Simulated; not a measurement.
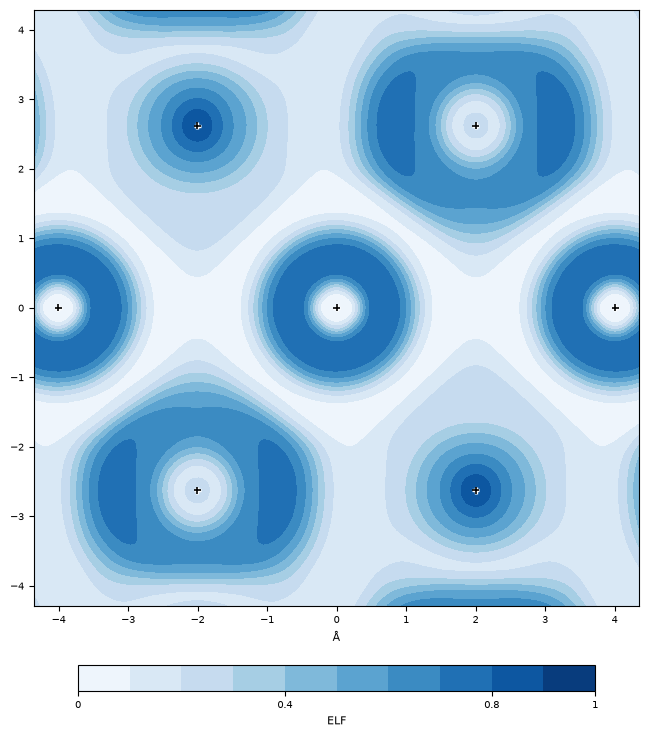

The ELF on a plane through atoms (crosses mark nuclei in the plane).

These are results of an electronic-structure code, DFT PBE, scalar-relativistic, plane waves, PAW, not measurements.

Candidates:
A. EuAgAs, a = 4.55 Å, b = 4.55 Å, c = 8.02 Å, α = 90.00°, β = 90.00°, γ = 120.00°. Space group P6₃/mmc; no Hubbard U on the f states and no spin–orbit coupling; spin-polarised.
B. EuMn2As2, a = 3.99 Å, b = 3.99 Å, c = 7.09 Å, α = 90.00°, β = 90.00°, γ = 120.00°. Space group P-3m1; no Hubbard U on the f states and no spin–orbit coupling; spin-polarised.
C. La8Sb16Au9 (cell with a defect), a = 8.96 Å, b = 8.96 Å, c = 10.59 Å, α = 90.00°, β = 90.00°, γ = 90.00°. Built by placing these elements on a known structure type; computed without spin polarisation.

### Which candidate gave the map?

Candidate A: EuAgAs on the (110) plane of the conventional cell, which holds Eu, Ag and As. Eu–Ag (3.30 Å): the ELF is about 0.10 at the midpoint; no localised pair shows between them. Eu–As (3.30 Å): the ELF is about 0.15 at the midpoint.

Wall-clock times: PBE cell relaxation (2 runs, 5 to 6 atoms), 46 to 73 s each; PBE relaxation (33 atoms), 29 min. They ran on 8 threads of Arm Neoverse V1. This isn't a like-for-like benchmark. The hosts were shared, and the program was a development build.
